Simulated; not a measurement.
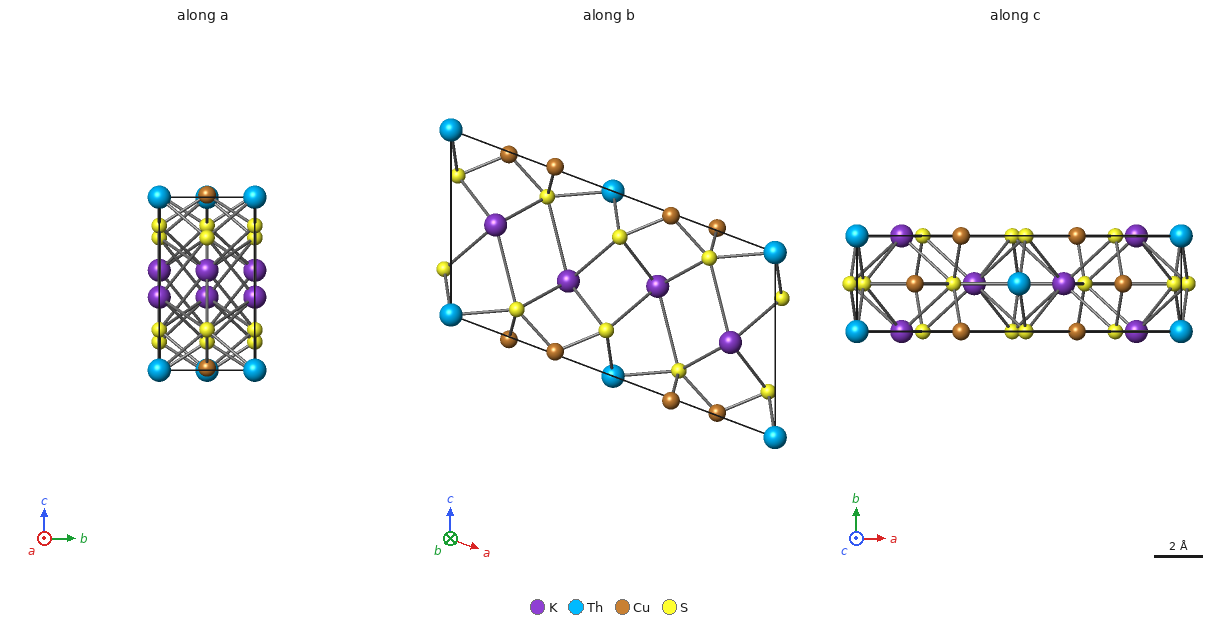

Crystal structure, ball-and-stick style, seen along the a axis, along the b axis and along the c axis. The conventional unit cell is outlined; an atom on or near a face, edge or corner is repeated at each equivalent position.

The cell is given by a = 14.548 Å, b = 4.013 Å, c = 7.765 Å, α = 90.00°, β = 110.72°, γ = 90.00°.

The composition is K$_{2}$ThCu$_{2}$S$_{4}$.

Which Bravais lattice does it have?

Base-centred monoclinic.

Identify the space group.

C2/m (No. 12), with K on 4i, Th on 2a, Cu on 4i, S on 4i and S on 4i.

How far does the bonding extend?

With all bonds counted the structure is a three-dimensional framework. Leaving out the bonds to K, what remains is ThCu2S4 layers parallel to (001).

The cell started as a measured structure from the Crystallography Open Database. It was relaxed with the program, DFT PBEsol, scalar-relativistic, plane waves, PAW under a constraint or pressure on the cell, so some stress remains.

Run time: the PBEsol fixed-volume relaxation behind this (9 atoms in its input) took 32 s of wall time on 8 threads of Arm Neoverse V2. The host was shared with other jobs. The program was a development build.
